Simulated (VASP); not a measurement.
## A series of single points on Sb

System: Sb (R-3m, 2 atoms in the cell).
Method: Kohn-Sham DFT of a periodic cell, PBE, VASP PAW PBE potentials, recommended, no spin polarisation (VASP 6.6.1).

The 7 runs differ only in the geometry, by an even scaling of the cell at fixed fractional positions. The structure derives from an entry of the Crystallography Open Database.

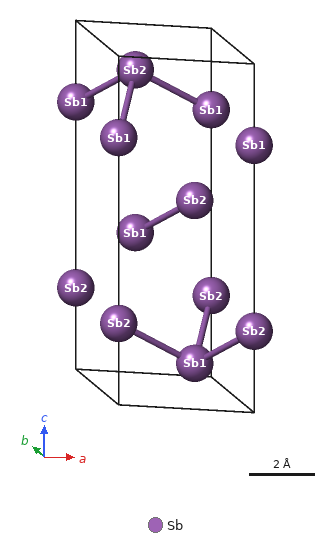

Figure 1. The structure of run 4 (ball-and-stick view of the cell 3 times as large as that of the calculation, set on its symmetry axes, seen slightly off an axis; atoms are numbered from 1 in the order of the input).

### INCAR of run 4
```
SYSTEM = Sb
PREC     = Accurate       ! precision mode
ENCUT    = 520            ! plane-wave cutoff, eV
EDIFF    = 1E-7           ! SCF threshold, eV
ISMEAR   = -1             ! smearing method
SIGMA    = 0.05           ! smearing width, eV
LREAL    = .FALSE.        ! projectors in reciprocal space
LASPH    = .TRUE.         ! aspherical terms in the spheres
NELM     = 60             ! most SCF steps
ALGO     = Normal         ! electronic algorithm
ISIF     = 2              ! what is computed and relaxed
LWAVE    = .FALSE.        ! write WAVECAR
LCHARG   = .FALSE.        ! write CHGCAR
GGA      = PE             ! functional
NBANDS   = 12             ! bands
```

### KPOINTS of run 4
```
Automatic mesh
0
G
  8 8 8
  0 0 0
```

### POSCAR of run 4
```
Sb
1.0
    2.1542000000      1.2437279499      3.7580000000
   -2.1542000000      1.2437279499      3.7580000000
    0.0000000000     -2.4874558998      3.7580000000
Sb
2
Direct
    0.7665100000      0.7665100000      0.7665100000
    0.2334900000      0.2334900000      0.2334900000
```

Command:
```bash
cat potpaw_PBE.64/Sb/POTCAR > POTCAR
mpirun -np 1 vasp_std > vasp.out
```

Run 6 has the same physical settings and fractional positions; its lattice vectors (Å) are:
```
   2.182548    1.260095    3.807453
  -2.182548    1.260095    3.807453
   0.000000   -2.520189    3.807453
```

### Results, with one run withheld

| run | volume per atom (Å³) | free energy per atom, from the lowest run given (meV) | pressure (GPa) |
| --- | --- | --- | --- |
| 1 | 28.393 | 67.18 | 7.25 |
| 2 | 28.998 | 43.05 | 5.58 |
| 3 | 29.602 | 24.86 | 4.09 |
| 4 | 30.206 | 11.98 | 2.76 |
| 5 | 30.810 | 3.85 | 1.57 |
| 6 | 31.414 | ? | ? |
| 7 | 32.018 | 0.00 | −0.47 |

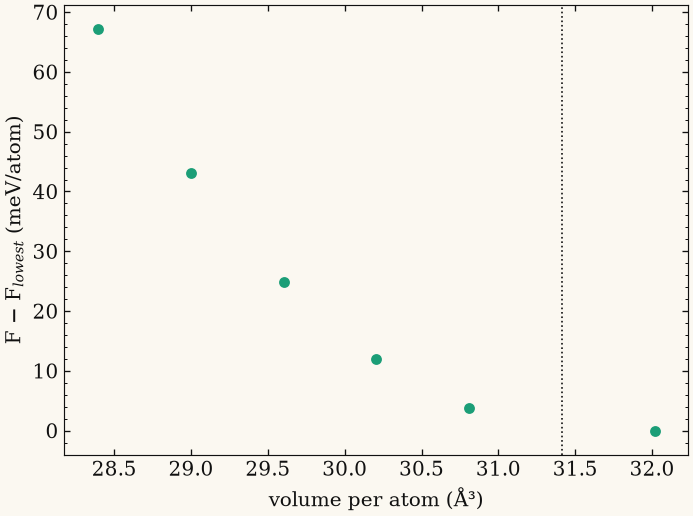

Figure 2. Free energy per atom of the runs given; the dotted line marks run 6.

Estimate the energy of run 6 from the others.

A cubic polynomial in V^(−2/3) (the Birch–Murnaghan form), fitted to the 6 runs given, misses them by under 0.01 meV per atom. With x = V^(−2/3) − 0.10365 Å⁻², it reads F = 16.475 + 8861.5 x + 1.1717e+06 x² + 3.1675e+06 x³ (meV per atom). At run 6 it gives 0.00 meV per atom, and the run itself gives 0.00. The slope of the fit gives a pressure −dF/dV of 0.49 GPa there, and the run prints 0.49 GPa. The fit has its minimum at 31.714 Å³ per atom, where V d²F/dV² gives 50.8 GPa. Cell shape and fractional positions are held, so this is the stiffness under even scaling; the relaxed bulk modulus wasn't computed.

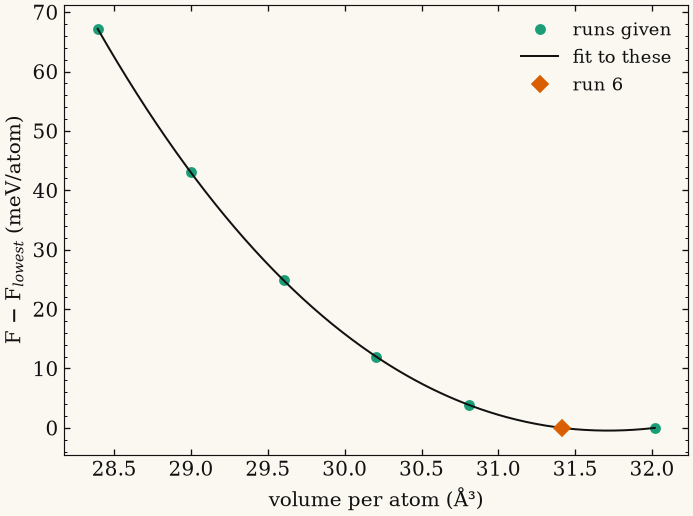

Figure 3. The fit and the withheld run.

### OSZICAR and lines of OUTCAR (run 6)
```
N       E                     dE             d eps       ncg     rms          rms(c)
DAV:   1     0.345681045559E+02    0.34568E+02   -0.35879E+03  1560   0.653E+02
DAV:   2    -0.628660888519E+01   -0.40855E+02   -0.39424E+02  2064   0.107E+02
DAV:   3    -0.826392917754E+01   -0.19773E+01   -0.19673E+01  1944   0.256E+01
DAV:   4    -0.828130613797E+01   -0.17377E-01   -0.17373E-01  1776   0.292E+00
DAV:   5    -0.828153334203E+01   -0.22720E-03   -0.22720E-03  1932   0.363E-01    0.283E+00
DAV:   6    -0.828158083716E+01   -0.47495E-04   -0.21321E-03  1796   0.320E-01    0.170E+00
DAV:   7    -0.828161353449E+01   -0.32697E-04   -0.53161E-03  1816   0.491E-01    0.843E-02
DAV:   8    -0.828174179868E+01   -0.12826E-03   -0.14420E-04  1916   0.741E-02    0.225E-02
DAV:   9    -0.828176889069E+01   -0.27092E-04   -0.35385E-05  1768   0.350E-02    0.435E-03
DAV:  10    -0.828176974936E+01   -0.85867E-06   -0.27360E-06  1904   0.933E-03    0.139E-03
DAV:  11    -0.828176989946E+01   -0.15010E-06   -0.34738E-07  1816   0.363E-03    0.950E-04
DAV:  12    -0.828177015281E+01   -0.25335E-06   -0.39651E-08  1288   0.111E-03    0.175E-04
DAV:  13    -0.828177014692E+01    0.58837E-08   -0.55343E-09   924   0.499E-04
   1 F= -.82817701E+01 E0= -.82804440E+01  d E =-.265232E-02
[... from OUTCAR:]
  free energy    TOTEN  =        -8.28177015 eV
  energy without entropy =       -8.27911783  energy(sigma->0) =       -8.28044399
 E-fermi :   6.8637     XC(G=0):  -9.3629     alpha+bet :-11.3959
  free  energy   TOTEN  =        -8.2817701469 eV
  energy  without entropy=       -8.2791178265  energy(sigma->0) =       -8.28044399
```

Wall-clock times with 2 atoms in the input: PBE single point, 31 s; PBE equation of state (6 runs), 34 to 49 s each. They ran on one MPI rank of Intel Xeon Platinum 8488C (Sapphire Rapids). Each time covers all that its run computed. The hosts were shared with other jobs.
